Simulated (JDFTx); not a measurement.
**Run report: NiSi₂, single-point calculation at one volume of an equation of state**

- system: NiSi₂ (3 atoms in the cell)
- method: Kohn-Sham DFT of a periodic cell, PBEsol, PseudoDojo-SR-PBEsol-0.4.1-standard, spin-polarised (JDFTx 1.7.0 (patched build))

The structure derives from an entry of the Crystallography Open Database. It belongs to a series of runs on one base structure; here: volume scaled by 1.02.

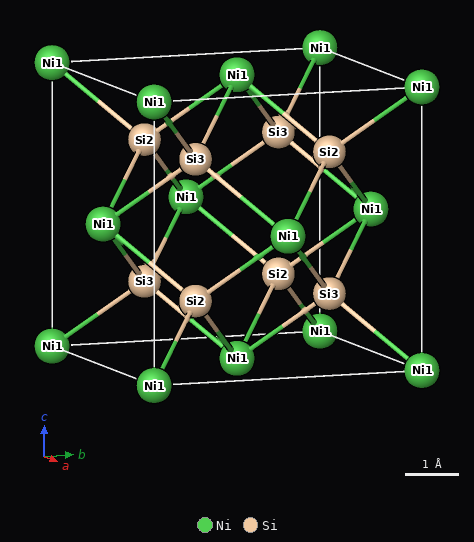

**Figure 1.** The structure (ball-and-stick view of the cell 4 times as large as that of the calculation, set on its symmetry axes, seen slightly off an axis; atoms are numbered from 1 in the order of the input). An atom can appear more than once, as a periodic image. Near neighbours in the periodic cell (some may lie outside the picture): Ni has 8 Si at 2.36 Å; Si has 4 Ni at 2.36 Å.

**The input**
```
lattice \
    0.0000000000     5.1417580497     5.1417580497 \
    5.1417580497     0.0000000000     5.1417580497 \
    5.1417580497     5.1417580497     0.0000000000
coords-type Lattice
ion Ni     0.0000000000     0.0000000000     0.0000000000 1
ion Si     0.7500000000     0.7500000000     0.7500000000 1
ion Si     0.2500000000     0.2500000000     0.2500000000 1

ion-species pseudo/Ni.upf
ion-species pseudo/Si.upf
elec-cutoff 49 392
elec-ex-corr gga-PBEsol
kpoint-folding 9 9 9
elec-smearing Fermi 0.0018374661
elec-n-bands 20
spintype z-spin
initial-magnetic-moments Ni 1
elec-initial-magnetization 1 no
electronic-SCF nIterations 100 energyDiffThreshold 1e-09
electronic-minimize nIterations 30 energyDiffThreshold 1e-7
forces-output-coords Cartesian

dump-name run.$VAR
dump End Ecomponents EigStats BandEigs Kpoints Forces Stress
```

Launched with:
```bash
jdftx -c 1 -i Si2Ni.in -o Si2Ni.out
```

**Output**
```
*************** JDFTx 1.7.0 (patched build) ***************

Input parsed successfully to the following command list (including defaults):
[... the input with its defaults ...]

---------- Setting up symmetries ----------

Found 48 point-group symmetries of the bravais lattice
Found 48 space-group symmetries with basis
Applied RMS atom displacement 0 bohrs to make symmetries exact.

---------- Initializing the Grid ----------
R =
[            0      5.14176      5.14176  ]
[      5.14176            0      5.14176  ]
[      5.14176      5.14176            0  ]
unit cell volume = 271.872
G =
[  -0.610996   0.610996   0.610996  ]
[   0.610996  -0.610996   0.610996  ]
[   0.610996   0.610996  -0.610996  ]
Minimum fftbox size, Smin = [  68  68  68  ]
Chosen fftbox size, S = [  70  70  70  ]

---------- Initializing tighter grid for wavefunction operations ----------
R =
[            0      5.14176      5.14176  ]
[      5.14176            0      5.14176  ]
[      5.14176      5.14176            0  ]
unit cell volume = 271.872
G =
[  -0.610996   0.610996   0.610996  ]
[   0.610996  -0.610996   0.610996  ]
[   0.610996   0.610996  -0.610996  ]
Minimum fftbox size, Smin = [  48  48  48  ]
Chosen fftbox size, S = [  48  48  48  ]

---------- Exchange Correlation functional ----------
Initalized PBEsol GGA exchange.
Initalized PBEsol GGA correlation.

---------- Setting up pseudopotentials ----------
Width of ionic core gaussian charges (only for fluid interactions / plotting) set to 0

Reading pseudopotential file 'pseudo/Ni.upf':
  'Ni' pseudopotential, 'PBESOL' functional
  Generated using ONCVPSP code by D. R. Hamann
  18 valence electrons, 4 orbitals, 6 projectors, 1001 radial grid points, with lMax = 2
    3S    l: 0   occupation:  2.0   eigenvalue: -4.070998
    3P    l: 1   occupation:  6.0   eigenvalue: -2.618562
    3D    l: 2   occupation:  8.0   eigenvalue: -0.327098
    4S    l: 0   occupation:  2.0   eigenvalue: -0.208097
  Core radius for overlap checks: 1.60 bohrs.

Reading pseudopotential file 'pseudo/Si.upf':
  'Si' pseudopotential, 'PBESOL' functional
  Generated using ONCVPSP code by D. R. Hamann
  4 valence electrons, 2 orbitals, 6 projectors, 1001 radial grid points, with lMax = 2
    3S    l: 0   occupation:  2.0   eigenvalue: -0.395742
    3P    l: 1   occupation:  2.0   eigenvalue: -0.149099
  Core radius for overlap checks: 1.86 bohrs.

Initialized 2 species with 3 total atoms.

Folded 1 k-points by 9x9x9 to 729 k-points.

---------- Setting up k-points, bands, fillings ----------
Reduced to 35 k-points under symmetry.
Computing the number of bands and number of electrons
Calculating initial fillings.
nElectrons:  26.000000   nBands: 20   nStates: 70

----- Setting up reduced wavefunction bases (one per k-point) -----
average nbasis = 4454.141 , ideal nbasis = 4454.029

---------- Setting up ewald sum ----------
Optimum gaussian width for ewald sums = 2.182698 bohr.
Real space sum over 1331 unit cells with max indices [  5  5  5  ]
Reciprocal space sum over 3375 terms with max indices [  7  7  7  ]

---------- Allocating electronic variables ----------
Initializing wave functions:  linear combination of atomic orbitals
Note: number of bands (20) exceeds available atomic orbitals (18)
Ni (M=1) pseudo-atom majority spin occupations:   s ( 1 0.5 )  p ( 3 )  d ( 5 )
Ni (M=1) pseudo-atom minority spin occupations:   s ( 1 0 )  p ( 3 )  d ( 4.5 )
Si pseudo-atom occupations:   s ( 2 )  p ( 2 )
	FillingsUpdate:  mu: +0.971993979  nElectrons: 26.000000  magneticMoment: [ Abs: 0.08276  Tot: +0.08245 ]
LCAOMinimize: Iter:   0  F: -169.2242679633454259  |grad|_K:  7.366e-03  alpha:  1.000e+00
	FillingsUpdate:  mu: +0.971355809  nElectrons: 26.000000  magneticMoment: [ Abs: 0.06611  Tot: +0.06577 ]
LCAOMinimize: Iter:   1  F: -169.2838596364345847  |grad|_K:  7.122e-03  alpha:  4.004e-02  linmin: -3.509e-02  cgtest:  9.912e-01
LCAOMinimize: Encountered beta<0, resetting CG.
[... 70 lines of inner loops ...]
LCAOMinimize: 	Wrong curvature in test step, increasing alphaT to 1.849030e-01.
	FillingsUpdate:  mu: +0.761398537  nElectrons: 26.000000  magneticMoment: [ Abs: 0.05497  Tot: +0.05399 ]
LCAOMinimize: Iter:  30  F: -171.6730836998850407  |grad|_K:  7.117e-03  alpha: -1.257e+00  linmin: -1.961e-01  cgtest:  8.435e-01
LCAOMinimize: None of the convergence criteria satisfied after 30 iterations.

-------- Electronic minimization -----------
Will mix electronic density at each iteration.
	FillingsUpdate:  mu: +0.761398537  nElectrons: 26.000000  magneticMoment: [ Abs: 0.05497  Tot: +0.05399 ]
	FillingsUpdate:  mu: +0.658049450  nElectrons: 26.000000  magneticMoment: [ Abs: 0.05497  Tot: +0.05399 ]
SCF: Cycle:  0   F: -159.684098925977764   dF: +1.199e+01   |Residual|: 2.510e+00   |deigs|: 1.508e-01
	FillingsUpdate:  mu: +0.406649882  nElectrons: 26.000000  magneticMoment: [ Abs: 0.04170  Tot: -0.03851 ]
SCF: Cycle:  1   F: -167.849965876660946   dF: -8.166e+00   |Residual|: 2.001e+00   |deigs|: 8.563e-01
	FillingsUpdate:  mu: +0.421740265  nElectrons: 26.000000  magneticMoment: [ Abs: 0.02166  Tot: -0.01974 ]
SCF: Cycle:  2   F: -170.297116944214167   dF: -2.447e+00   |Residual|: 1.088e+00   |deigs|: 4.130e-01
	FillingsUpdate:  mu: +0.459338579  nElectrons: 26.000000  magneticMoment: [ Abs: 0.01176  Tot: -0.01111 ]
SCF: Cycle:  3   F: -171.953909997374296   dF: -1.657e+00   |Residual|: 2.125e-01   |deigs|: 2.070e-01
	FillingsUpdate:  mu: +0.453040447  nElectrons: 26.000000  magneticMoment: [ Abs: 0.01074  Tot: -0.01040 ]
SCF: Cycle:  4   F: -171.903735359423507   dF: +5.017e-02   |Residual|: 2.599e-01   |deigs|: 1.367e-02
	FillingsUpdate:  mu: +0.452957507  nElectrons: 26.000000  magneticMoment: [ Abs: 0.01073  Tot: -0.01040 ]
SCF: Cycle:  5   F: -171.905309939658736   dF: -1.575e-03   |Residual|: 2.589e-01   |deigs|: 1.274e-03
	FillingsUpdate:  mu: +0.452683251  nElectrons: 26.000000  magneticMoment: [ Abs: 0.01159  Tot: -0.01106 ]
SCF: Cycle:  6   F: -171.897599102282754   dF: +7.711e-03   |Residual|: 2.682e-01   |deigs|: 1.448e-03
	FillingsUpdate:  mu: +0.532618115  nElectrons: 26.000000  magneticMoment: [ Abs: 0.04285  Tot: +0.00201 ]
SCF: Cycle:  7   F: -170.102776202015747   dF: +1.795e+00   |Residual|: 1.074e+00   |deigs|: 1.459e-01
	FillingsUpdate:  mu: +0.536319979  nElectrons: 26.000000  magneticMoment: [ Abs: 0.05361  Tot: +0.00711 ]
SCF: Cycle:  8   F: -169.698167411480853   dF: +4.046e-01   |Residual|: 1.189e+00   |deigs|: 9.323e-03
	FillingsUpdate:  mu: +0.449616702  nElectrons: 26.000000  magneticMoment: [ Abs: 0.07471  Tot: -0.02361 ]
SCF: Cycle:  9   F: -171.845140133470068   dF: -2.147e+00   |Residual|: 6.673e-01   |deigs|: 1.688e-01
	FillingsUpdate:  mu: +0.449493156  nElectrons: 26.000000  magneticMoment: [ Abs: 0.06353  Tot: -0.01866 ]
SCF: Cycle: 10   F: -171.812850639539647   dF: +3.229e-02   |Residual|: 6.621e-01   |deigs|: 1.768e-03
	FillingsUpdate:  mu: +0.467476472  nElectrons: 26.000000  magneticMoment: [ Abs: 0.00977  Tot: -0.00297 ]
SCF: Cycle: 11   F: -172.033177063428667   dF: -2.203e-01   |Residual|: 1.971e-01   |deigs|: 3.874e-02
	FillingsUpdate:  mu: +0.469998104  nElectrons: 26.000000  magneticMoment: [ Abs: 0.01457  Tot: +0.00305 ]
SCF: Cycle: 12   F: -172.052135219352181   dF: -1.896e-02   |Residual|: 9.647e-02   |deigs|: 1.095e-02
	FillingsUpdate:  mu: +0.479629793  nElectrons: 26.000000  magneticMoment: [ Abs: 0.01462  Tot: +0.00233 ]
SCF: Cycle: 13   F: -172.057307914781262   dF: -5.173e-03   |Residual|: 1.123e-01   |deigs|: 1.467e-02
	FillingsUpdate:  mu: +0.480223153  nElectrons: 26.000000  magneticMoment: [ Abs: 0.00502  Tot: +0.00004 ]
SCF: Cycle: 14   F: -172.058721270396404   dF: -1.413e-03   |Residual|: 4.639e-02   |deigs|: 3.467e-03
	FillingsUpdate:  mu: +0.476091040  nElectrons: 26.000000  magneticMoment: [ Abs: 0.00143  Tot: -0.00048 ]
SCF: Cycle: 15   F: -172.063097836775654   dF: -4.377e-03   |Residual|: 4.426e-03   |deigs|: 6.188e-03
	FillingsUpdate:  mu: +0.476317904  nElectrons: 26.000000  magneticMoment: [ Abs: 0.00035  Tot: -0.00030 ]
SCF: Cycle: 16   F: -172.063105820491785   dF: -7.984e-06   |Residual|: 3.526e-03   |deigs|: 3.167e-04
	FillingsUpdate:  mu: +0.476845937  nElectrons: 26.000000  magneticMoment: [ Abs: 0.00060  Tot: +0.00004 ]
SCF: Cycle: 17   F: -172.063056323923888   dF: +4.950e-05   |Residual|: 4.975e-03   |deigs|: 7.814e-04
	FillingsUpdate:  mu: +0.476444870  nElectrons: 26.000000  magneticMoment: [ Abs: 0.00022  Tot: +0.00005 ]
SCF: Cycle: 18   F: -172.063107184522778   dF: -5.086e-05   |Residual|: 1.461e-03   |deigs|: 5.442e-04
	FillingsUpdate:  mu: +0.476469851  nElectrons: 26.000000  magneticMoment: [ Abs: 0.00024  Tot: +0.00007 ]
SCF: Cycle: 19   F: -172.063106760874660   dF: +4.236e-07   |Residual|: 1.258e-03   |deigs|: 3.056e-05
	FillingsUpdate:  mu: +0.476387457  nElectrons: 26.000000  magneticMoment: [ Abs: 0.00005  Tot: +0.00003 ]
SCF: Cycle: 20   F: -172.063109628363094   dF: -2.867e-06   |Residual|: 2.917e-04   |deigs|: 1.158e-04
	FillingsUpdate:  mu: +0.476362130  nElectrons: 26.000000  magneticMoment: [ Abs: 0.00003  Tot: +0.00000 ]
SCF: Cycle: 21   F: -172.063109848453138   dF: -2.201e-07   |Residual|: 2.115e-05   |deigs|: 3.554e-05
	FillingsUpdate:  mu: +0.476364688  nElectrons: 26.000000  magneticMoment: [ Abs: 0.00001  Tot: -0.00000 ]
SCF: Cycle: 22   F: -172.063109869660622   dF: -2.121e-08   |Residual|: 1.169e-05   |deigs|: 5.954e-06
	FillingsUpdate:  mu: +0.476365145  nElectrons: 26.000000  magneticMoment: [ Abs: 0.00001  Tot: +0.00000 ]
SCF: Cycle: 23   F: -172.063109878786065   dF: -9.125e-09   |Residual|: 2.023e-05   |deigs|: 4.237e-06
	FillingsUpdate:  mu: +0.476366603  nElectrons: 26.000000  magneticMoment: [ Abs: 0.00001  Tot: +0.00000 ]
SCF: Cycle: 24   F: -172.063109882448799   dF: -3.663e-09   |Residual|: 1.645e-05   |deigs|: 4.749e-06
	FillingsUpdate:  mu: +0.476368444  nElectrons: 26.000000  magneticMoment: [ Abs: 0.00000  Tot: +0.00000 ]
SCF: Cycle: 25   F: -172.063109884055706   dF: -1.607e-09   |Residual|: 2.534e-06   |deigs|: 2.099e-05
	FillingsUpdate:  mu: +0.476369081  nElectrons: 26.000000  magneticMoment: [ Abs: 0.00000  Tot: +0.00000 ]
SCF: Cycle: 26   F: -172.063109884485783   dF: -4.301e-10   |Residual|: 6.513e-06   |deigs|: 1.587e-05
	FillingsUpdate:  mu: +0.476368275  nElectrons: 26.000000  magneticMoment: [ Abs: 0.00000  Tot: +0.00000 ]
SCF: Cycle: 27   F: -172.063109884673452   dF: -1.877e-10   |Residual|: 6.346e-06   |deigs|: 7.304e-06
SCF: Converged (|Delta E|<1.000000e-09 for 2 iters).

Setting wave functions to eigenvectors of Hamiltonian

# Stress tensor in Cartesian coordinates [Eh/a0^3]:
[  0.000131132            0            0  ]
[            0  0.000131132            0  ]
[            0            0  0.000131132  ]

# Ionic positions in lattice coordinates:
ion Ni   0.000000000000000   0.000000000000000   0.000000000000000 1
ion Si   0.750000000000000   0.750000000000000   0.750000000000000 1
ion Si   0.250000000000000   0.250000000000000   0.250000000000000 1

# Forces in Cartesian coordinates:
force Ni   0.000000000000000  -0.000000000000000  -0.000000000000000 1
force Si   0.000000000000000  -0.000000000000000   0.000000000000000 1
force Si   0.000000000000000   0.000000000000000  -0.000000000000000 1

# Energy components:
   Eewald =      -92.2855515429419739
       EH =       72.0927284260046406
     Eloc =     -188.2079395954250174
      Enl =      -25.2345203800973259
      Exc =      -24.4042387534065988
 Exc_core =        4.1004720536870565
       KE =       81.8761834170580727
-------------------------------------
     Etot =     -172.0628663751211320
       TS =        0.0002435095523152
-------------------------------------
        F =     -172.0631098846734517

IonicMinimize: Iter:   0  F: -172.063109884673452  |grad|_K:        nan
IonicMinimize: None of the convergence criteria satisfied after 0 iterations.

#--- Lowdin population analysis ---
# oxidation-state Ni +0.567
# magnetic-moments Ni +0.000
# oxidation-state Si -0.112 -0.112
# magnetic-moments Si -0.000 -0.000

Dumping 'run.eigStats' ...
	eMin: -3.355784 at state 0 ( [ +0.000000 +0.000000 +0.000000 ] spin 1 )
	HOMO: +0.473479 at state 49 ( [ +0.000000 +0.222222 +0.333333 ] spin -1 )
	mu  : +0.476368
	LUMO: +0.479552 at state 5 ( [ +0.000000 +0.111111 +0.111111 ] spin 1 )
	eMax: +0.890035 at state 23 ( [ +0.000000 +0.444444 +0.444444 ] spin 1 )
	HOMO-LUMO gap: +0.006073
	Optical gap  : +0.020163 at state 5 ( [ +0.000000 +0.111111 +0.111111 ] spin 1 )
Done!
```

**Results in brief**

- outcome: converged
- space group (tolerance 0.01 Å): Fm-3m (225)
- electrons treated: 26
- free energy: −4682.0757 eV
- Fermi energy: 12.963 eV
- gap on the k-point mesh: none (metallic)
- net moment of the cell: 0.00 μB
- integrated absolute moment: 0.00 μB
- pressure: −3.86 GPa
- largest force (length of the vector): under 0.001 eV/Å
- hardware: 1 thread of Arm Neoverse V2, 24 GiB of memory available, shared host
- wall time: 14 min
- peak memory: 0.42 GiB
